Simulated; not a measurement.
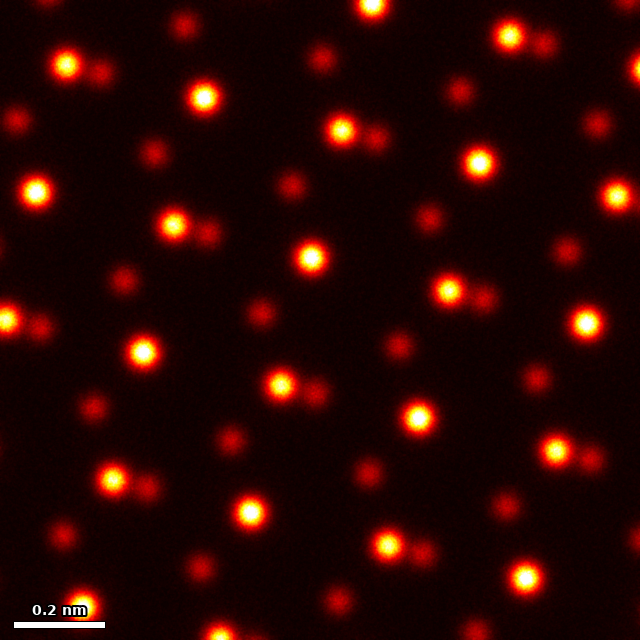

HAADF-like image of a crystal. Simulation: incoherent imaging, intensity Z^1.7 per atom, probe width 0.50 Å, thin sample. The probe carries 15 % of its weight in a tail 2.5 times as wide. Shot noise was added.

Measure the repeat of the pattern.

Answer. The pattern repeats on a centred rectangular net of 5.8 × 6.3 Å.

What is the plane group of the image?

Answer. cm: mirror lines alternating with glide lines on a centred net, no rotation.

How many columns does the smallest repeating cell hold, and how many levels of brightness?

Answer. 5 columns in the primitive cell of 18.2 Å², with 3 levels of brightness (about 100, 85, 25 % of the brightest, counted from the darkest point).

The crystal is KClO3 (R3m, No. 160) seen along [211]. Structure: a calculation's input based on an entry of the Crystallography Open Database (the cell may be rescaled by a few per cent).
